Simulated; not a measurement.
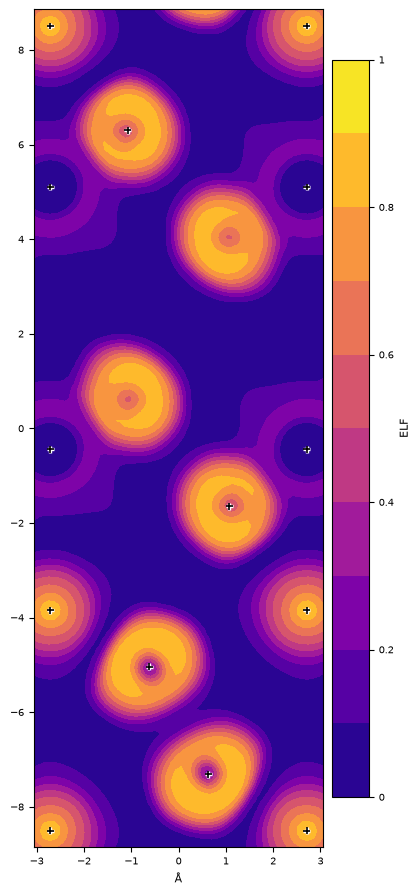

The electron localisation function on a plane through atoms (crosses mark nuclei in the plane).

Computed with an electronic-structure code, DFT PBE, scalar-relativistic, plane waves, PAW.

Candidates:
A. AgSbO$_{3}$, a = 5.42 Å, b = 5.42 Å, c = 17.01 Å, α = 90.00°, β = 90.00°, γ = 120.00°. Space group R-3; a structure from a database of computed crystals, not necessarily the ambient phase.
B. LiSi$_{32}$ (cell with a defect), a = 9.47 Å, b = 9.47 Å, c = 9.47 Å, α = 109.47°, β = 109.47°, γ = 109.47°. Spin-polarised.

Q: Which system is this?

A: Candidate A: AgSbO$_{3}$ on the (100) plane of the conventional cell, which holds Ag, Sb and O. Sb–O (2.04 Å): the ELF peaks at about 0.80 in the valence shell of O, 0.6 Å from its nucleus, and is about 0.30 at the midpoint. Ag–O (2.40 Å): the ELF is about 0.10 at the midpoint (no localised pair shows between them).

Wall time of the runs: PBE relaxation (33 atoms), 1.9 min on 4 threads; PBE cell relaxation (10 atoms), 17 min on 2 threads. They ran on Arm Neoverse V1. This isn't a like-for-like benchmark. The hosts were shared, so the times are rough. The program was a development build.
